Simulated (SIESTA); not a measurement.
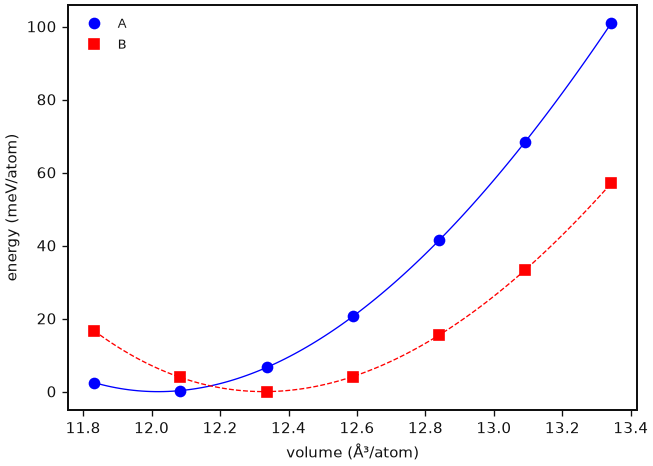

The figure compares two calculations of the energy against volume, each curve from its own zero. The first is for HfC, space group P6_3/mmc (No. 194).

The cell holds 4 atoms.

How it was computed, with SIESTA 5.4.2: DFT in numerical atomic orbitals with pseudopotentials, no spin polarisation; energies at scaled volumes of the given cell, shape and fractions fixed, counted from the fit's minimum, third-order Birch-Murnaghan fit. Level: LDA.

```tsv
setting	value
k mesh	9×9×5
occupations	Fermi–Dirac
smearing width	0.05 eV
potentials	PseudoDojo 0.4 standard, converted to PSML, two zetas on semicore shells
program settings	basis DZP, mesh cutoff 800 Ry
```

In the second, the level changes from LDA to PBEsol.

> Which of A and B is the second calculation, and what did the change do?

B. The equilibrium volume rises from 12.02 to 12.33 Å³/atom (+2.6 %) and the bulk modulus falls from 266 to 250 GPa (−6.0 %).

For both, limits of the calculation: mulliken charges of long orbitals; short basis over semicore shells; the atomic fractions, and in a volume scan the shape, are frozen while scaling, which makes layered, chain and framework solids too stiff.

V0 and the bulk modulus come from third-order Birch–Murnaghan fits.

Wall times with 4 atoms in the input: LDA single point (7 runs), 1.9 to 2.2 min each; PBEsol single point (7 runs), 2.1 to 2.7 min each; LDA equation of state, 14 min; PBEsol equation of state, 17 min. They ran on one thread of Arm Neoverse V2 or Intel Xeon Platinum 8375C (Ice Lake). The times give a sense of scale, and aren't a controlled comparison. The hosts were shared with other jobs.
